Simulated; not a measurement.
Single-point calculation of Ga24As24H (charge +1) (part 2 of 3)

Ga24As24H (defect cell, 49 atoms in the cell, total charge +1); DFT PBE, scalar-relativistic, plane waves, PAW, spin-polarised; cutoff 420 eV, 2×2×2 k-mesh, Gaussian smearing of 0.05 eV, collinear spins. The structure derives from a Materials Project entry.

## Output, continued
```
--- Forces (eV/Å), atoms counted from 1 ---
  atom   1  Ga     0.00596911     0.01374863    -0.01128991
  atom   2  Ga    -0.00341522     0.01798618    -0.00849284
  atom   3  Ga     0.00883805    -0.03658430    -0.02894383
  atom   4  Ga    -0.00958131    -0.06450331    -0.05531147
  atom   5  Ga     0.02387503    -0.04279333    -0.07744027
  atom   6  Ga    -0.03673461    -0.02443880    -0.00295271
  atom   7  Ga     0.00974995     0.12004588    -0.35690304
  atom   8  Ga    -0.01581414    -0.09769631     0.06463120
  atom   9  Ga     0.00925895     0.00207226    -0.09408916
  atom  10  Ga    -0.16861137     0.05777258    -0.02441725
  atom  11  Ga     0.18845308     0.04235712    -0.04635930
  atom  12  Ga    -0.01644573    -0.01004446    -0.07176353
  atom  13  Ga    -0.09006698     0.17763243     0.13762375
  atom  14  Ga    -0.01595146     0.04984759     0.06312383
  atom  15  Ga    -0.00820216    -0.00451748     0.09350618
  atom  16  Ga     0.02221198    -0.00921277     0.05727140
  atom  17  Ga    -0.24736374    -0.08382347     0.13332949
  atom  18  Ga     0.01345390     0.00935552     0.03333788
  atom  19  Ga    -0.06944027    -0.04449915     0.01821400
  atom  20  Ga     0.22912093    -0.09990535     0.13572576
  atom  21  Ga    -0.03194308    -0.04417941     0.04405817
  atom  22  Ga     0.01372950     0.82109995     0.22706281
  atom  23  Ga     0.07262115    -0.01439114     0.04043488
  atom  24  Ga     0.12701732     0.15651212     0.14484003
  atom  25  As    -0.00517322    -0.02143234    -0.02672269
  atom  26  As    -0.00649937    -0.03461291    -0.04654917
  atom  27  As    -0.01613578    -0.09119155    -0.04207859
  atom  28  As     0.00379370     0.03178238     0.00863656
  atom  29  As     0.00590136     0.04478573     0.02211498
  atom  30  As     0.04514074     0.02023207    -0.03684749
  atom  31  As     0.00691569    -0.69418934    -0.18403242
  atom  32  As     0.00818766     0.00684630    -0.02609533
  atom  33  As     0.02525429    -0.32833075    -0.08065824
  atom  34  As     0.00538574    -0.02431034    -0.03509387
  atom  35  As    -0.03498976    -0.12918215    -0.08527783
  atom  36  As    -0.03511809    -0.30736002    -0.10080663
  atom  37  As    -0.01473222     0.00414106    -0.00349447
  atom  38  As     0.02199125    -0.00361113     0.00242889
  atom  39  As     0.00308900     0.01499362    -0.01359708
  atom  40  As     0.00313553    -0.00918868    -0.01120844
  atom  41  As     0.02282402     0.04456562    -0.00529907
  atom  42  As    -0.00325251     0.04245846     0.01683149
  atom  43  As     0.00767605     0.03483119     0.03362621
  atom  44  As    -0.00593776     0.02198348    -0.03334421
  atom  45  As    -0.00521633    -0.02748025     0.04146630
  atom  46  As    -0.00817161    -0.22390231    -0.17898304
  atom  47  As    -0.02391819    -0.00528020     0.01019165
  atom  48  As     0.00678752    -0.01921700    -0.02255813
  atom  49  H     -0.01766672     0.76082774     0.38215543
  max |Σ_I F_I| component: 8.53e-7 eV/Å
--- Band table (eV; the first three rows and the last of 16) ---
  k-point 0 ↑: bands = ["-27.5869", "-27.5507", "-27.5447", "-27.4939", "-27.4913", "-27.1970", "-27.1890", "-27.1851", "-27.1758", "-27.1690", ... 194 levels left out ..., "-6.5800", "-6.5793", "-6.5792", "-6.5757", "-6.5753", "-6.5735", "-6.5715", "-6.5705", "-6.5697", "-6.5683", "-6.5670", "-6.5659", "-6.5636", "-6.5622", "-6.5596", "-6.5583", "-6.5565", "-6.5559", "-6.5544", "-6.5523", "-6.5505", "-6.5501", "-6.5483", "-6.5473", "-6.5465", "-6.5438", "-6.5426", "-6.5416", "-6.5388",
      "-6.5386", "-6.5291", "-6.5277", "-6.5183", "-6.5178", "-6.5174", "-6.5160", "-4.6424", "-3.9493", "-3.7624", "-3.4929", "-3.2060", "-3.2004", "-3.1981", "-3.1582", "-3.1486", "-3.1343", "-3.1131", "-2.8866", "-2.8666", "-2.6346", "-2.5096", "-2.4949", "-2.4640", "-2.3741", "-2.3306", "-2.3178", "-2.2855", "-2.2658", "-2.2505", "-2.1115", "1.2230", "1.3773", "1.4726", "1.4890", "1.5025", "1.5198", "1.6388", "1.6596", "1.8731",
      "1.8891", "1.9498", "1.9774", "2.3243", "2.6371", "2.8062", "2.8282", "2.8556", "2.8684", "2.8760", "2.8832", "2.9077", "3.1880", "3.7058", "4.0049", "4.0978", "4.2054", "4.2583", "4.2875", "4.6320", "5.1137", "5.1275", "5.1366", "5.1819", "5.3793", "5.3990", "5.4335", "5.4647", "5.5499", "5.7214", "5.7804", "5.8175", "5.8340", "5.8568", "5.8576", "5.8715", "5.8843", "5.9249", "5.9585", "5.9884",
      "6.0047", "6.0140", "6.0281", "6.0523", "6.0642", "6.0710", "6.0818", "6.0834", "6.1052", "6.1088", "6.1511", "6.1540", "6.1619", "6.8422", "6.9156", "6.9315", "6.9615", "6.9811", "7.0022", "7.0223", "7.8240", "8.0455", "8.2125", "8.4259", "8.7225", "8.9650", "9.4715", "9.5144", "9.5512", "9.5815", "9.9485", "10.4477", "10.4723", "10.6879", "10.8885", "10.9815", "10.9966", "11.0296", "11.0372", "11.0552",
      "11.0582", "11.0828", "11.0866", "11.1135", "11.1375", "11.1561", "11.1591", "11.1925", "11.2400", "11.4602", "11.6866", "11.7364", "11.8762", "11.9381", "12.0583", "12.0778", "12.1383", "12.1574", "12.1808", "12.2065", "12.2203", "12.2336", "12.2440", "12.2588", "12.2761", "12.6448", "12.8446", "12.8796", "12.9296", "12.9497", "13.0948", "13.2949", "13.3170", "13.3496", "13.3574", "13.3892", "13.4056", "13.4325", "13.4513", "13.4593",
      "13.5349", "13.6508", "13.6850", "13.7442", "13.7813", "14.0973", "14.2528", "14.3948", "14.4626", "14.5051", "14.5114"]
  k-point 1 ↑: bands = ["-27.5869", "-27.5507", "-27.5447", "-27.4939", "-27.4913", "-27.1970", "-27.1890", "-27.1851", "-27.1758", "-27.1690", ... 194 levels left out ..., "-6.5802", "-6.5798", "-6.5789", "-6.5756", "-6.5748", "-6.5736", "-6.5720", "-6.5706", "-6.5695", "-6.5678", "-6.5670", "-6.5661", "-6.5630", "-6.5624", "-6.5596", "-6.5585", "-6.5564", "-6.5558", "-6.5544", "-6.5524", "-6.5506", "-6.5501", "-6.5482", "-6.5472", "-6.5464", "-6.5439", "-6.5426", "-6.5416", "-6.5389",
      "-6.5387", "-6.5291", "-6.5277", "-6.5184", "-6.5178", "-6.5175", "-6.5160", "-4.4951", "-4.3552", "-3.6528", "-3.3479", "-3.3393", "-3.3062", "-3.1368", "-2.9500", "-2.9066", "-2.8044", "-2.7975", "-2.7651", "-2.7501", "-2.7370", "-2.7267", "-2.7160", "-2.7048", "-2.7018", "-2.6821", "-2.6631", "-2.1698", "-2.0821", "-2.0408", "-2.0320", "1.3514", "1.4911", "1.5123", "1.5307", "1.5627", "1.6198", "1.8483", "1.9659", "1.9726",
      "2.0019", "2.0260", "2.0363", "2.0484", "2.0625", "2.2541", "2.3345", "2.6697", "2.7911", "2.9762", "3.1096", "3.1269", "3.1490", "3.4968", "4.0705", "4.1350", "4.2326", "4.3394", "4.4051", "4.6368", "4.8564", "4.9915", "5.4912", "5.5219", "5.5576", "5.6323", "5.6688", "5.7008", "5.7145", "5.7209", "5.7255", "5.7360", "5.7502", "5.7587", "5.7790", "5.8081", "5.8114", "5.8497", "5.9100", "5.9912",
      "6.0118", "6.0502", "6.0662", "6.0806", "6.1268", "6.1418", "6.1440", "6.1627", "6.1763", "6.1824", "6.1850", "6.1884", "6.2054", "6.5373", "6.6088", "6.6171", "6.6968", "6.6986", "6.7312", "7.6386", "7.7748", "7.7866", "7.8898", "8.3007", "9.9494", "9.9808", "10.0117", "10.0410", "10.0596", "10.0648", "10.0794", "10.0824", "10.1040", "10.1948", "10.2150", "10.2590", "10.2882", "10.3186", "10.3237", "10.5982",
      "10.8942", "10.9774", "11.0135", "11.1410", "11.2138", "11.3411", "11.4846", "11.5598", "11.5883", "11.6302", "11.6618", "11.6953", "11.7033", "11.7263", "11.7483", "11.8409", "11.8732", "11.9049", "12.0049", "12.1920", "12.2497", "12.2724", "12.2878", "12.3530", "12.3622", "12.4412", "12.5028", "12.5821", "12.5988", "12.8132", "13.0447", "13.2446", "13.4554", "13.4867", "13.5618", "13.6491", "13.9592", "14.0291", "14.0877", "14.1115",
      "14.1409", "14.1582", "14.1816", "14.2185", "14.3184", "14.3337", "14.3817", "14.4020", "14.4089", "14.4352", "14.4364"]
  k-point 2 ↑: bands = ["-27.5869", "-27.5507", "-27.5447", "-27.4939", "-27.4913", "-27.1970", "-27.1890", "-27.1851", "-27.1758", "-27.1690", ... 194 levels left out ..., "-6.5805", "-6.5794", "-6.5781", "-6.5757", "-6.5746", "-6.5730", "-6.5720", "-6.5703", "-6.5700", "-6.5686", "-6.5673", "-6.5664", "-6.5630", "-6.5623", "-6.5595", "-6.5589", "-6.5562", "-6.5555", "-6.5545", "-6.5526", "-6.5504", "-6.5495", "-6.5487", "-6.5474", "-6.5460", "-6.5445", "-6.5425", "-6.5412", "-6.5386",
      "-6.5386", "-6.5289", "-6.5278", "-6.5185", "-6.5179", "-6.5174", "-6.5162", "-4.3463", "-4.1864", "-3.9161", "-3.7822", "-3.3800", "-3.1513", "-3.1200", "-3.1105", "-3.0975", "-3.0435", "-2.8853", "-2.8380", "-2.7614", "-2.7380", "-2.6742", "-2.6146", "-2.4103", "-2.3276", "-2.3054", "-2.2927", "-2.2025", "-2.1906", "-2.1605", "-2.1484", "1.2599", "1.3849", "1.4426", "1.5334", "1.5632", "1.5776", "1.6042", "1.6258", "1.9676",
      "2.0087", "2.1149", "2.1280", "2.1935", "2.2855", "2.3470", "2.3705", "2.5699", "2.6526", "2.6866", "2.6932", "3.3427", "4.1004", "4.1660", "4.3849", "4.4095", "4.4272", "4.5424", "4.5538", "4.5820", "4.5866", "4.6548", "4.7402", "4.9927", "5.0302", "5.1097", "5.2777", "5.3117", "5.3457", "5.3789", "5.4890", "5.5107", "5.5326", "5.5495", "5.5742", "5.6502", "5.6708", "5.6986", "5.7466", "6.1495",
      "6.2100", "6.2336", "6.2556", "6.2699", "6.3612", "6.4209", "6.4498", "6.4750", "6.4784", "6.5425", "6.6527", "6.6599", "6.6747", "6.6805", "6.6998", "6.9391", "6.9848", "7.2020", "7.2482", "7.2751", "7.3224", "7.4652", "7.6118", "8.4153", "9.6568", "9.6869", "9.7752", "9.7944", "9.8255", "10.1007", "10.3321", "10.3655", "10.4187", "10.4725", "10.4939", "10.5221", "10.5385", "10.5559", "10.5690", "10.6480",
      "10.6502", "10.6969", "10.7273", "10.8896", "11.1887", "11.2922", "11.5031", "11.6438", "11.6699", "11.7364", "11.7632", "11.7997", "11.8406", "11.8687", "11.9074", "11.9121", "11.9748", "12.0538", "12.1600", "12.3036", "12.3994", "12.4237", "12.4994", "12.5444", "12.5677", "12.5999", "12.6451", "12.6792", "12.7133", "12.8723", "12.9850", "13.0248", "13.0660", "13.0897", "13.1279", "13.1407", "13.2273", "13.2704", "13.2821", "13.3172",
      "13.3276", "13.3392", "13.3479", "13.3771", "13.4410", "13.7369", "14.0633", "14.1140", "14.1260", "14.1521", "14.1981"]
  k-point 7 ↓: bands = ["-27.5869", "-27.5507", "-27.5447", "-27.4939", "-27.4913", "-27.1970", "-27.1890", "-27.1851", "-27.1758", "-27.1690", ... 194 levels left out ..., "-6.5799", "-6.5791", "-6.5778", "-6.5757", "-6.5752", "-6.5732", "-6.5718", "-6.5711", "-6.5698", "-6.5687", "-6.5679", "-6.5655", "-6.5635", "-6.5620", "-6.5596", "-6.5585", "-6.5572", "-6.5544", "-6.5542", "-6.5531", "-6.5522", "-6.5491", "-6.5489", "-6.5464", "-6.5459", "-6.5448", "-6.5429", "-6.5411", "-6.5388",
      "-6.5384", "-6.5291", "-6.5280", "-6.5187", "-6.5181", "-6.5169", "-6.5157", "-4.1810", "-3.8859", "-3.8525", "-3.7880", "-3.7662", "-3.7302", "-3.3388", "-3.1802", "-3.1585", "-3.1442", "-2.9303", "-2.8769", "-2.6151", "-2.4883", "-2.4056", "-2.3235", "-2.3031", "-2.2693", "-2.2601", "-2.2478", "-2.2333", "-2.2275", "-2.1108", "-2.0680", "1.1990", "1.3332", "1.3937", "1.4496", "1.4580", "1.5021", "1.5081", "1.5363", "1.5832",
      "1.6440", "1.6692", "1.6921", "2.3125", "2.4100", "2.7339", "2.8507", "2.8651", "2.8881", "3.1598", "3.9335", "3.9667", "4.0856", "4.1148", "4.1691", "4.1954", "4.2328", "4.2548", "4.2663", "4.2859", "4.3056", "4.3094", "4.3841", "4.3896", "4.3996", "5.0100", "5.3658", "5.4088", "5.4250", "5.4803", "5.5035", "5.5769", "5.7493", "5.8259", "5.8299", "5.8542", "5.8664", "5.9473", "5.9833", "6.0115",
      "6.0534", "6.0703", "6.0907", "6.1063", "6.1465", "6.4329", "6.4501", "6.4576", "6.4622", "6.6871", "6.8853", "6.9000", "6.9315", "6.9486", "6.9818", "6.9965", "7.0169", "7.0242", "7.0397", "7.4075", "7.4541", "7.5157", "7.5252", "8.3513", "9.4777", "9.5237", "9.5599", "9.6397", "9.6677", "9.9390", "10.2128", "10.2687", "10.2711", "10.3200", "10.5021", "10.5822", "10.9563", "11.0058", "11.0240", "11.0342",
      "11.0481", "11.0668", "11.0844", "11.1200", "11.1362", "11.1576", "11.1770", "11.2055", "11.2611", "11.3735", "11.8209", "11.8485", "11.8889", "11.8995", "12.0346", "12.1059", "12.1664", "12.1898", "12.2125", "12.2286", "12.2409", "12.2982", "12.3024", "12.4294", "12.5188", "12.5324", "12.5551", "12.6400", "12.7327", "12.7698", "12.9275", "12.9315", "12.9903", "13.2174", "13.2706", "13.3148", "13.3514", "13.3816", "13.4021", "13.4293",
      "13.4501", "13.5966", "13.7241", "13.7659", "13.7982", "13.8229", "13.8339", "13.9513", "13.9980", "14.2016", "14.2511"]
--- Löwdin populations: 49 sites ---
  site symbol       q [e]    m [muB]
     0     Ga     12.9243     0.0000
     1     Ga     12.9232     0.0000
     2     Ga     12.9223     0.0000
     3     Ga     12.9372     0.0000
     4     Ga     12.9397     0.0000
     5     Ga     12.9217     0.0000
     6     Ga     12.9156     0.0000
     7     Ga     12.9250    -0.0000
     8     Ga     12.9262     0.0000
     9     Ga     12.9222     0.0000
    10     Ga     12.9232     0.0000
    11     Ga     12.9248     0.0000
    12     Ga     12.9175     0.0000
    13     Ga     12.9243     0.0000
    14     Ga     12.9262     0.0000
    15     Ga     12.9208     0.0000
    16     Ga     12.9225     0.0000
    17     Ga     12.9235     0.0000
    18     Ga     12.9254     0.0000
    19     Ga     12.9209     0.0000
    20     Ga     12.9208     0.0000
    21     Ga     12.8672     0.0000
    22     Ga     12.9252     0.0000
    23     Ga     12.9163     0.0000
    24     As     15.0000    -0.0000
    25     As     14.9986    -0.0000
    26     As     14.9952     0.0000
    27     As     15.0009    -0.0000
    28     As     15.0013    -0.0000
    29     As     14.9997    -0.0000
    30     As     14.9651    -0.0000
    31     As     15.0020    -0.0000
    32     As     14.9908     0.0000
    33     As     14.9978     0.0000
    34     As     14.9924     0.0000
    35     As     14.9911    -0.0000
    36     As     14.9973    -0.0000
    37     As     15.0004    -0.0000
    38     As     15.0025    -0.0000
    39     As     15.0023    -0.0000
    40     As     14.9959    -0.0000
    41     As     15.0020    -0.0000
    42     As     15.0033    -0.0000
    43     As     14.9994    -0.0000
    44     As     15.0028     0.0000
    45     As     14.9895     0.0000
    46     As     15.0017    -0.0000
    47     As     15.0008    -0.0000
    48      H      0.9277     0.0000
  spilling = 0.001523 (of n_electrons = 672.000000)
--- Bader charges: 49 sites ---
  site symbol  charge [e]  shift [e]    m [muB]
     0     Ga      0.7033     0.0005     0.0000
     1     Ga      0.7050     0.0005     0.0000
     2     Ga      0.7054     0.0005     0.0000
     3     Ga      0.6981     0.0004     0.0000
     4     Ga      0.6974     0.0005     0.0000
     5     Ga      0.7060     0.0005     0.0000
     6     Ga      0.7034     0.0006     0.0000
     7     Ga      0.7021     0.0005     0.0000
     8     Ga      0.7034     0.0006     0.0000
     9     Ga      0.7024     0.0005     0.0000
    10     Ga      0.7012     0.0005     0.0000
    11     Ga      0.7033     0.0006     0.0000
    12     Ga      0.7014     0.0004     0.0000
    13     Ga      0.7009     0.0006     0.0000
    14     Ga      0.7029     0.0005     0.0000
    15     Ga      0.7060     0.0006     0.0000
    16     Ga      0.6978     0.0005     0.0000
    17     Ga      0.7007     0.0006     0.0000
    18     Ga      0.7025     0.0006     0.0000
    19     Ga      0.6990     0.0005     0.0000
    20     Ga      0.7041     0.0006     0.0000
    21     Ga      0.6700     0.0002     0.0000
    22     Ga      0.7031     0.0006     0.0000
    23     Ga      0.7026     0.0005     0.0000
    24     As     -0.6668     0.0006     0.0000
    25     As     -0.6642     0.0005     0.0000
    26     As     -0.6610     0.0006     0.0000
    27     As     -0.6621     0.0005     0.0000
    28     As     -0.6625     0.0006     0.0000
    29     As     -0.6675     0.0006     0.0000
    30     As     -0.4167     0.0023     0.0000
    31     As     -0.6686     0.0005     0.0000
    32     As     -0.6516     0.0005     0.0000
    33     As     -0.6648     0.0006     0.0000
    34     As     -0.6568     0.0006     0.0000
    35     As     -0.6511     0.0005     0.0000
    36     As     -0.6639     0.0004     0.0000
    37     As     -0.6678     0.0006     0.0000
    38     As     -0.6697     0.0005     0.0000
    39     As     -0.6696     0.0005     0.0000
    40     As     -0.6646     0.0005     0.0000
    41     As     -0.6649     0.0006     0.0000
    42     As     -0.6670     0.0006     0.0000
    43     As     -0.6672     0.0006     0.0000
    44     As     -0.6710     0.0007     0.0000
    45     As     -0.6481     0.0005     0.0000
    46     As     -0.6701     0.0006     0.0000
    47     As     -0.6672     0.0005     0.0000
    48      H     -0.1372     0.0025     0.0000
  estimated error of the sums over rays = 4.7e-4 e
```

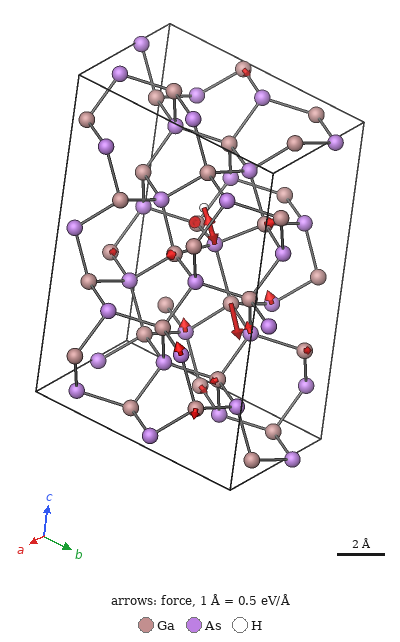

*Forces on the atoms as red arrows (ball-and-stick view of the cell of the calculation, seen slightly off an axis); the smallest are left out.*

The largest act on Ga22 (0.85 eV/Å); H49 (0.85 eV/Å); As31 (0.72 eV/Å); Ga7 (0.38 eV/Å), among others. Atoms are counted from 1 in the order of the input and aren't labelled in the picture. The geometry is not a stationary point of this energy.

Cost: the run behind this (49 atoms in its input) took 4.2 min (wall time) on 8 threads of Arm Neoverse V2, with a peak memory of 12 GiB. Launch command: `dft run input.yaml --threads 8 --pin off --max-ram 16384MiB --backend cpu --events-out ev --progress --plain --runs-dir out`. The host was shared with other jobs. The program was a development build.
